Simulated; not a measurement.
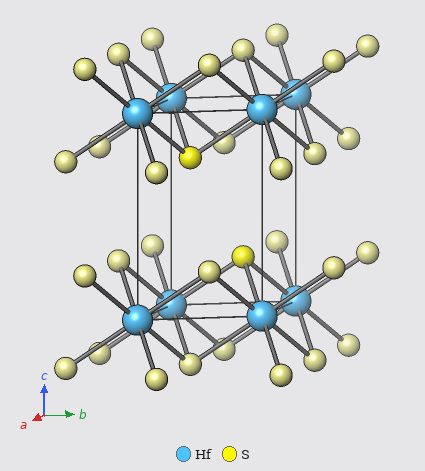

A ball-and-stick rendering, viewed slightly off an axis. The edges of the unit cell are marked. Bonded neighbours in the next cells are drawn too, in fainter colours.

HfS$_{2}$, a = 3.63 Å, b = 3.64 Å, c = 5.88 Å, α = 90.00°, β = 90.00°, γ = 120.35°.

Run with DFT, HSE06, plane waves, PAW and these settings: wavefunction cutoff 420 eV, a 6×6×4 sampling of the Brillouin zone, no spin polarisation.

What is the electronic character?

A semiconductor at this level, with a gap of 1.84 eV, indirect; the smallest direct gap is 2.81 eV.

State the hydrostatic pressure.

The computed pressure is 1.3 GPa (compressed: it would expand).

Origin of the cell: a structure listed in the Materials Project. The cell was then strained or its atoms displaced on purpose. An electronic-structure calculation with the program was run on it.

Timing: the HSE06 single point behind this (3 atoms in its input) took 92 s of wall time on 4 threads of Arm Neoverse V1, with a peak memory of 2.5 GiB. The host was shared with other jobs. The program was a development build.
